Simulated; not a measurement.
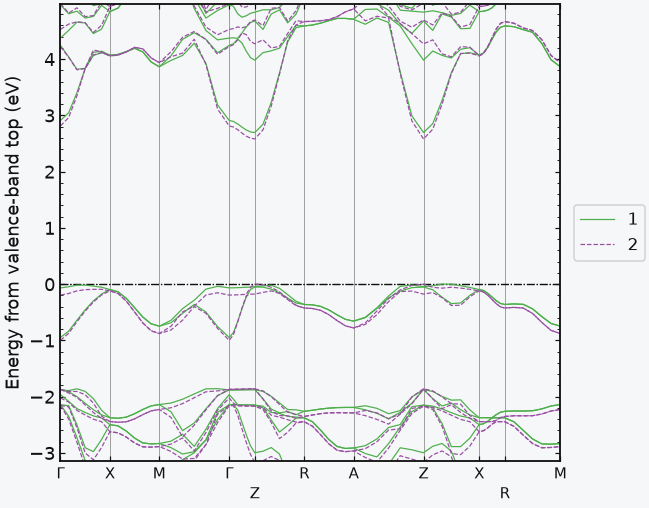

Band structures of SrHI, space group P4/nmm, 6 atoms in the cell, in two conditions, on a common k axis. Each is counted from its own valence-band top. DFT with r2SCAN, PAW plane waves, no spin polarisation.

> Which set of bands belongs to which condition: 27.86 Å³ per atom or 26.36 Å³ per atom?

1: 27.86 Å³ per atom; 2: 26.36 Å³ per atom. At 27.86 Å³ per atom the gap along the path is 2.69 eV, nearly direct; at 26.36 Å³ per atom the gap along the path is 2.58 eV, direct.

The atoms aren't at rest in this cell (largest force 1.8 eV/Å), so the relaxed material can differ. Spin-orbit coupling is left out, which matters for I.

Run times: of two timed runs behind this (inputs of 6 atoms), the shorter took 36 s of wall time and the longer 65 s, on one thread (processor not recorded). The program was a development build.
